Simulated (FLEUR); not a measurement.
**Energy of KI along an even scaling of the cell**

System: KI (Fm-3m, 2 atoms in the cell).
Method: Kohn-Sham DFT of a periodic cell, PBE, all-electron, no spin polarisation (FLEUR MaX-R8.1 (later development tree)).

The 7 runs differ only in the geometry, by an even scaling of the cell at fixed fractional positions. The structure derives from an entry of the Crystallography Open Database.

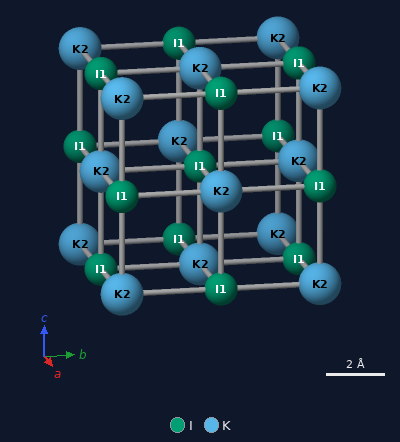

Figure 1. The structure of run 4 (ball-and-stick view of the cell 4 times as large as that of the calculation, set on its symmetry axes, seen slightly off an axis; atoms are numbered from 1 in the order of the input).

## Input of run 4
```
<?xml version="1.0" encoding="UTF-8" standalone="no"?>
<fleurInput fleurInputVersion="0.39">
   <comment>
      KI                                                                                                  
   </comment>
   <calculationSetup>
      <cutoffs Kmax="3.8" Gmax="11.8" GmaxXC="11.8" numbands="0"/>
      <scfLoop itmax="60" minDistance="0.00001" maxIterBroyd="15" imix="Anderson" alpha="0.05" precondParam="0.0" spinf="2.0" sdNocoIR="T"/>
      <coreElectrons ctail="T" frcor="F" kcrel="0" coretail_lmax="0"/>
      <xcFunctional name="pbe" relativisticCorrections="F"/>
      <magnetism jspins="1"/>
      <soc l_soc="F" theta="0.0" phi="0.0" spav="F"/>
      <expertModes spex="0" secvar="F"/>
      <geometryOptimization l_f="T" forcealpha="1.0" forcemix="BFGS" epsdisp="0.0005" epsforce="0.0002"/>
      <ldaU l_linMix="F" mixParam="0.05" spinf="1.0"/>
   </calculationSetup>
   <cell>
      <bzIntegration valenceElectrons="32.0" mode="hist" fermiSmearingEnergy="0.00183747">
         <kPointListSelection listName="default-1"/>
         <!-- k-points included here -->
         <xi:include xmlns:xi="http://www.w3.org/2001/XInclude" href="kpts.xml"> </xi:include>
      </bzIntegration>
      <!-- symmetry operations included here -->
      <xi:include xmlns:xi="http://www.w3.org/2001/XInclude" href="sym.xml"> </xi:include>
      <bulkLattice scale="1.0">
         <bravaisMatrix>
            <row-1>    0.0000000000000000     6.6759772098337642     6.6759772098337642</row-1>
            <row-2>    6.6759772098337642     0.0000000000000000     6.6759772098337642</row-2>
            <row-3>    6.6759772098337642     6.6759772098337642     0.0000000000000000</row-3>
         </bravaisMatrix>
      </bulkLattice>
   </cell>
   <atomSpecies>
      <species name="Iodine (I)" element="I" atomicNumber="53">
         <mtSphere radius="2.66" gridPoints="879" logIncrement="0.015"/>
         <atomicCutoffs lmax="11" lnonsphr="8"/>
         <electronConfig flipSpins="F">
            <coreConfig>(1s1/2) (2s1/2) (2p1/2) (2p3/2) (3s1/2) (3p1/2) (3p3/2) (4s1/2) (3d3/2) (3d5/2)</coreConfig>
            <valenceConfig>(4p1/2) (4p3/2) (5s1/2) (4d3/2) (4d5/2) (5p1/2) (5p3/2)</valenceConfig>
            <stateOccupation state="(5p1/2)" spinUp="0.833333" spinDown="0.833333"/>
            <stateOccupation state="(5p3/2)" spinUp="1.666667" spinDown="1.666667"/>
         </electronConfig>
         <energyParameters s="5" p="5" d="5" f="4"/>
         <lo type="SCLO" l="1" n="4" eDeriv="0"/>
         <lo type="SCLO" l="1" n="4" eDeriv="1"/>
         <lo type="SCLO" l="2" n="4" eDeriv="0"/>
         <lo type="SCLO" l="2" n="4" eDeriv="1"/>
         <lo type="SCLO" l="0" n="5" eDeriv="2"/>
         <lo type="SCLO" l="3" n="4" eDeriv="2"/>
      </species>
      <species name="Potassium (K)" element="K" atomicNumber="19">
         <mtSphere radius="2.66" gridPoints="879" logIncrement="0.014"/>
         <atomicCutoffs lmax="11" lnonsphr="8"/>
         <electronConfig flipSpins="F">
            <coreConfig>(1s1/2) (2s1/2) (2p1/2) (2p3/2)</coreConfig>
            <valenceConfig>(3s1/2) (3p1/2) (3p3/2) (4s1/2)</valenceConfig>
            <stateOccupation state="(4s1/2)" spinUp="0.500000" spinDown="0.500000"/>
         </electronConfig>
         <energyParameters s="4" p="3" d="3" f="4"/>
         <lo type="SCLO" l="0" n="3" eDeriv="0"/>
         <lo type="HELO" l="1" n="4" eDeriv="0"/>
         <lo type="HELO" l="1" n="4" eDeriv="1"/>
         <lo type="SCLO" l="2" n="3" eDeriv="2"/>
         <lo type="SCLO" l="3" n="4" eDeriv="2"/>
      </species>
   </atomSpecies>
   <atomGroups>
      <atomGroup species="Iodine (I)">
         <relPos label="                   1">1.000/2.000 1.000/2.000 1.000/2.000</relPos>
         <force calculate="T" relaxXYZ="TTT"/>
      </atomGroup>
      <atomGroup species="Potassium (K)">
         <relPos label="                   2">.0000000000 .0000000000 .0000000000</relPos>
         <force calculate="T" relaxXYZ="TTT"/>
      </atomGroup>
   </atomGroups>
   <output dos="F" band="F" slice="F">
      <checks vchk="F" cdinf="F"/>
      <bandDOS minEnergy="-.5*Htr" maxEnergy="0.5*Htr" sigma="0.015" storeEVData="T"/>
      <vacuumDOS vacdos="F" integ="F" star="F" nstars="0" locx1="0.0" locy1="0.0" locx2="0.0" locy2="0.0" nstm="0" tworkf="0.0"/>
      <unfoldingBand unfoldBand="F" supercellX="1" supercellY="1" supercellZ="1"/>
      <plotting iplot="0" polar="F">
         <plot TwoD="T" vec1="  1.0  0.0  0.0" vec2="  0.0  1.0  0.0" vec3="  0.0  0.0  1.0" zero="  0.0  0.0  0.0" file="plot"/>
      </plotting>
      <chargeDensitySlicing numkpt="0" minEigenval="0.0" maxEigenval="0.0" nnne="0" pallst="F"/>
      <specialOutput eonly="F"/>
      <moessbauerParams electricFieldGradient="T" isomerShift="T" coreHyperfine="T" valenceHyperfine="T"/>
      <magneticCircularDichroism mcd="F" energyLo="-10.0" energyUp="0.0"/>
   </output>
  <!-- We include the file relax.xml here to enable relaxations (see documentation) -->
  <xi:include xmlns:xi="http://www.w3.org/2001/XInclude" href="relax.xml"> <xi:fallback/> </xi:include>
</fleurInput>
```

Command:
```bash
inpgen -f crystal.txt -profile fastHighL; fleur_MPI
```

Lattice vectors (Å) and fractional positions of run 4:
```
   0.000000    3.532775    3.532775
   3.532775    0.000000    3.532775
   3.532775    3.532775    0.000000
I   0.500000  0.500000  0.500000
K   0.000000  0.000000  0.000000
```

Run 3 has the same physical settings and fractional positions; its lattice vectors (Å) are:
```
   0.000000    3.509064    3.509064
   3.509064    0.000000    3.509064
   3.509064    3.509064    0.000000
```

## Results, with one run withheld

```csv
run,volume per atom (Å³),"free energy per atom, from the lowest run given (meV)",gap on the mesh (eV)
1,41.445,20.87,4.12
2,42.327,13.40,4.06
3,43.209,?,?
4,44.091,3.78,3.96
5,44.973,1.25,3.92
6,45.854,0.03,3.88
7,46.736,0.00,3.83
```

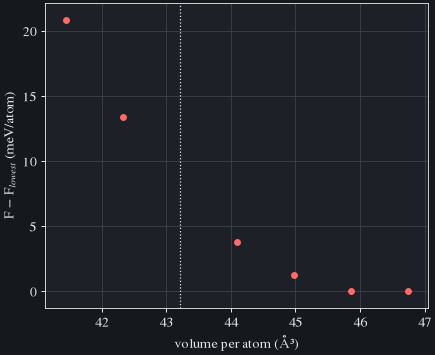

Figure 2. Free energy per atom of the runs given; the dotted line marks run 3.

Fit the runs given and predict run 3.

A cubic polynomial in V^(−2/3) (the Birch–Murnaghan form), fitted to the 6 runs given, misses them by at most 0.01 meV per atom. With x = V^(−2/3) − 0.08003 Å⁻², it reads F = 3.4947 + 2913.9 x + 5.9365e+05 x² + 2.7754e+06 x³ (meV per atom). At run 3 it gives 7.77 meV per atom, and the run itself gives 7.80. The fit has its minimum at 46.321 Å³ per atom, where V d²F/dV² gives 10.6 GPa: the bulk modulus at this level, since symmetry fixes the shape and the positions. The gap on the mesh goes, without turning, from 4.12 eV in run 1 to 3.83 eV in run 7; run 3 has 4.01 eV. These are gaps of this functional on this mesh, which can miss the band edges; they aren't the measured gap.

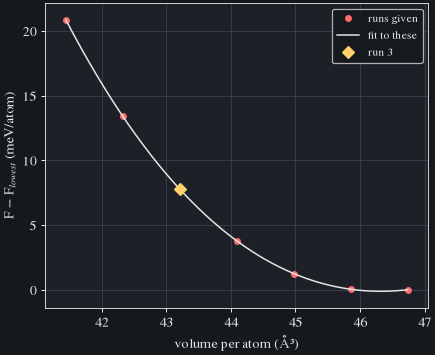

Figure 3. The fit and the withheld run.

## Output (run 3)
```
Welcome to FLEUR        (www.flapw.de)
      MaX-Release 8.1          (www.max-centre.eu)

 ========== k-point set info ==========
 Selected k-point list: default-1
 k-point list type: mesh
 7 x 7 x 7
 Number of k points: 20

 ------------Calculation Setup---------------------------
 Number of MPI-tasks      :            1
 Number of PE/node        :            1
 Number of OMP-threads    :            1
 Most efficient MPI parallelization for:
           1           2           4           5          10          20
 Additional eigenvalue parallelization possible
 Number of basis functions:          636
 Approximate size of matrices (H+S) per k-point:         0.006 GB
 --------------------------------------------------------

 Iteration:     1   Distance:       3.36197201 me/bohr^3

 Iteration:     2   Distance:       3.16490994 me/bohr^3

 Iteration:     3   Distance:       1.37782864 me/bohr^3

 Iteration:     4   Distance:       0.48356850 me/bohr^3

 Iteration:     5   Distance:       0.43099528 me/bohr^3

 Iteration:     6   Distance:       0.03844838 me/bohr^3

 Iteration:     7   Distance:       0.03665436 me/bohr^3

 Iteration:     8   Distance:       0.01051986 me/bohr^3

 Iteration:     9   Distance:       0.00230695 me/bohr^3

 Iteration:    10   Distance:       0.00199711 me/bohr^3

 Iteration:    11   Distance:       0.00031438 me/bohr^3

 Iteration:    12   Distance:       0.00006715 me/bohr^3

 Iteration:    13   Distance:       0.00002628 me/bohr^3

 Iteration:    14   Distance:       0.00000165 me/bohr^3

 ********************************************************************
 Run finished successfully
 Stop message:
   all done
 ********************************************************************
```

Wall-clock times with 2 atoms in the input: PBE equation of state (6 runs), 49 to 63 s each; PBE single point, 76 s. They ran on one thread of Arm Neoverse V1. This isn't a like-for-like benchmark. The hosts were shared with other jobs, which can slow a run.
